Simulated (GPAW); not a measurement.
Input of the run:

```python
from ase import Atoms
from ase.dft.bandgap import bandgap
from ase.io import write
from ase.units import GPa
from gpaw import GPAW, PW, setup_paths

setup_paths.insert(0, '.')

atoms = Atoms(['Al', 'Al', 'N', 'N'],
              cell=[[3.113, 0.0, 0.0],
                    [-1.5565, 2.695937082, 0.0],
                    [0.0, 0.0, 4.981]],
              scaled_positions=[[0.6666666667, 0.3333333333, 0.5],
                                [0.3333333333, 0.6666666667, 0.0],
                                [0.6666666667, 0.3333333333, 0.88],
                                [0.3333333333, 0.6666666667, 0.38]],
              pbc=True)

calc = GPAW(mode=PW(800),
            xc='PBEsol',
            kpts={'size': (7, 7, 4), 'gamma': True},
            occupations={'name': 'fermi-dirac', 'width': 0.05},
            nbands=18,
            convergence={'density': 1e-05, 'energy': 1e-05},
            maxiter=150,
            txt='gpaw.txt')
atoms.calc = calc
energy = atoms.get_potential_energy()
forces = atoms.get_forces()
stress = atoms.get_stress()
calc.write('gs.gpw')
write('result.traj', atoms)
print(f'Energy: {energy:.6f} eV')
print('Forces (eV/A):')
print(forces.round(4))
print('Stress (GPa):', (stress / GPa).round(3))
print('Fermi level:', round(calc.get_fermi_level(), 4), 'eV')
print(f'Gap: {bandgap(calc)[0]:.4f} eV, direct: {bandgap(calc, direct=True)[0]:.4f} eV')

path = atoms.cell.bandpath('GMKGALHA,LM,KH', npoints=100, eps=1e-4)
bs_calc = calc.fixed_density(kpts=path, symmetry='off', nbands=29,
                             convergence={'bands': 'CBM+6.0', 'eigenstates': 1e-6}, txt='bands.txt')
bs = bs_calc.band_structure()
bs.write('bs.json')
print(f'Gap on the path: {bandgap(bs_calc)[0]:.4f} eV')
```

System: wurtzite AlN, space group P6_3mc (No. 186), 4 atoms in the cell.

Level of theory: PBEsol, PAW data sets generated in the run's folder for this functional, no spin polarisation, no spin-orbit coupling, 7×7×4 k mesh, 800 eV cutoff; code GPAW.

What does the calculation give for the electronic structure? The path is Γ–M–K–Γ–A–L–H–A|L–M|K–H.

An insulator. The gap along this path is 4.16 eV and direct: both edges lie at Γ. The top valence level at Γ is a single band, not degenerate (spin aside). The next level lies only 0.18 eV lower. The top valence band spans 2.4 eV and the lowest conduction band 3.1 eV. The direct gaps are 6.35 eV at M, 6.91 eV at A and 7.29 eV at K.

LDA, GGA and most meta-GGA functionals understate gaps.

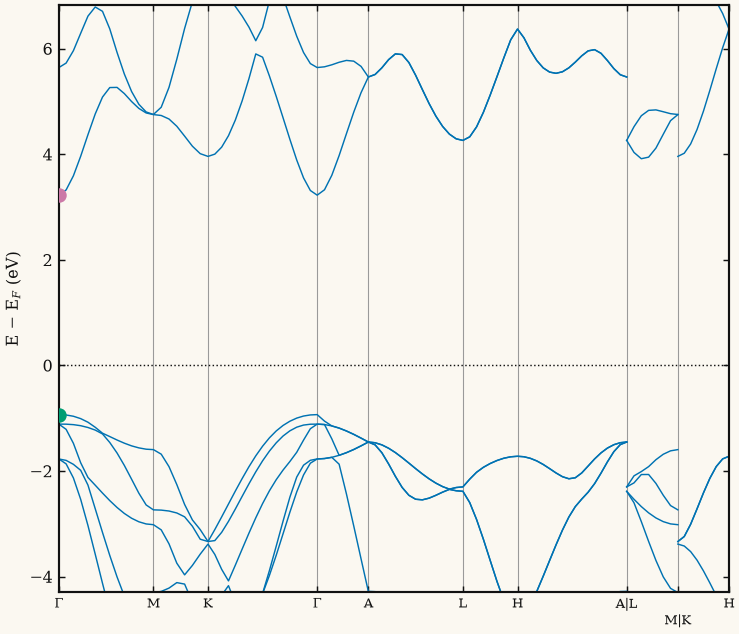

Band structure. Energies are counted from the Fermi level.

Time and hardware: the PBEsol band structure behind this (4 atoms in its input) needed 78 s (wall time) on one thread of Intel Xeon Platinum 8259CL (Skylake/Cascade Lake). The host was shared, so the time is rough.
